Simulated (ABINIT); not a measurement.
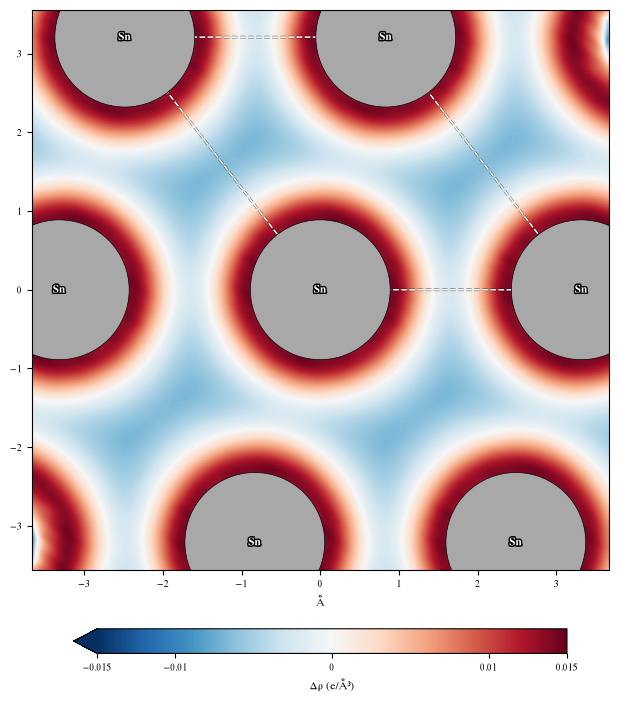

Sn. Difference of the valence pseudo-densities of two functionals at the same geometry, on the (101̄) plane of the calculation cell: BLYP less REVPBE.

Space group I4/mmm; a cell that goes back to a database of computed crystals (as listed there, or changed since), not necessarily the ambient phase.

Both computed with ABINIT (plane waves, PAW), on the same k-point mesh. Grey discs cover the atomic cores.

```yaml
crystal:
  lattice:
    - [-2.02919, 2.02919, 1.66076]
    - [2.02919, -2.02919, 1.66076]
    - [2.02919, 2.02919, -1.66076]
  atoms:
    - { symbol: Sn, position: [0.00000, 0.00000, 0.00000] }
```

**What does the difference map show?**

Against REVPBE, BLYP gives more density around Sn (+0.012 e/Å³ on average at 1.0 Å from the nucleus) and less density in the space between the atoms (−0.004 e/Å³ on average).

Wall time of the runs: revPBE single point, 29 s; BLYP single point, 33 s. They ran on one thread of Arm Neoverse V1. Launch command: `abinit run.abi > log 2>&1`. This isn't a like-for-like benchmark. The hosts were shared, so the times are rough.
